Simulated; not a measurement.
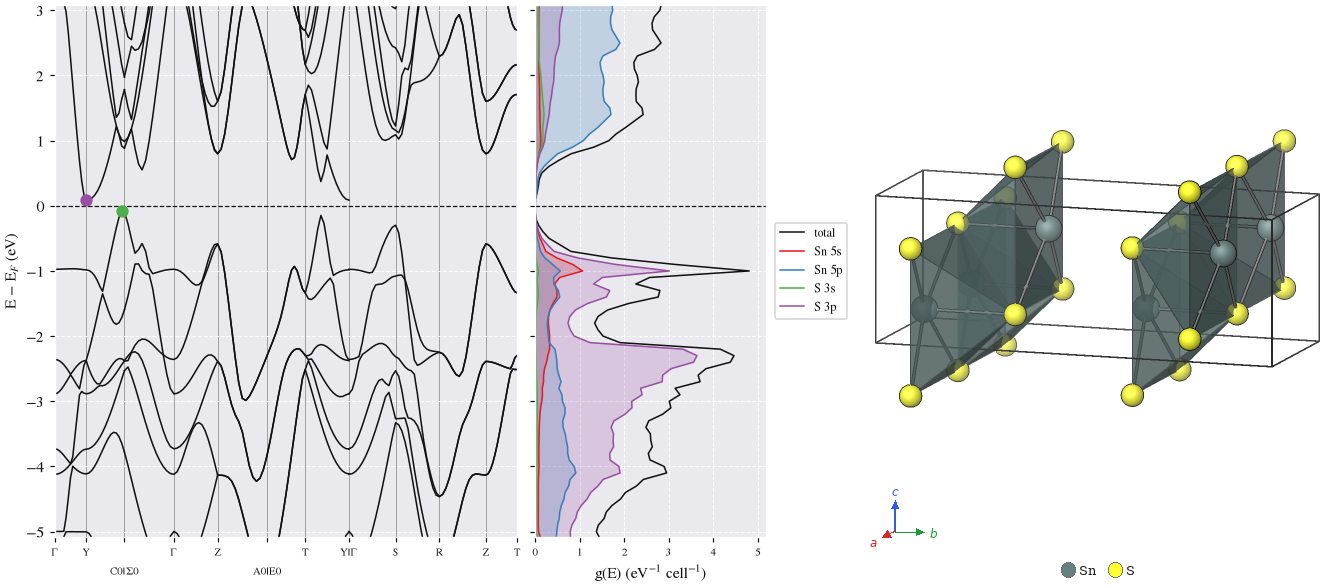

Band structure and density of states of SnS, space group Cmcm (No. 63), 4 atoms in the cell, beside the structure. Level of theory: DFT PBE+D3(BJ), scalar-relativistic, plane waves, PAW, no spin polarisation, 10×10×10 k mesh. Energies are counted from the Fermi level. The partial curves are projected on Löwdin-orthogonalised atomic shells.

The bands leave a gap. The gap along this path is 0.17 eV and indirect, from the valence-band top between Y and C0 to the conduction-band bottom at Y; the smallest direct gap is 0.52 eV, between T and Y. The direct gaps are 1.39 eV at S, 3.05 eV at T and 1.38 eV at Z. By projected weight, the top eV of the valence band is S 3p (60 %), Sn 5s (25 %) and Sn 5p (15 %); the bottom eV of the conduction band is Sn 5p (65 %) and S 3p (15 %).

Run time: a run of the PBE+D3(BJ) single point behind this (4 atoms in its input) needed 2.1 min of wall time on one thread of Arm Neoverse V1, with a peak memory of 0.99 GiB. The host was shared, and the program was a development build.
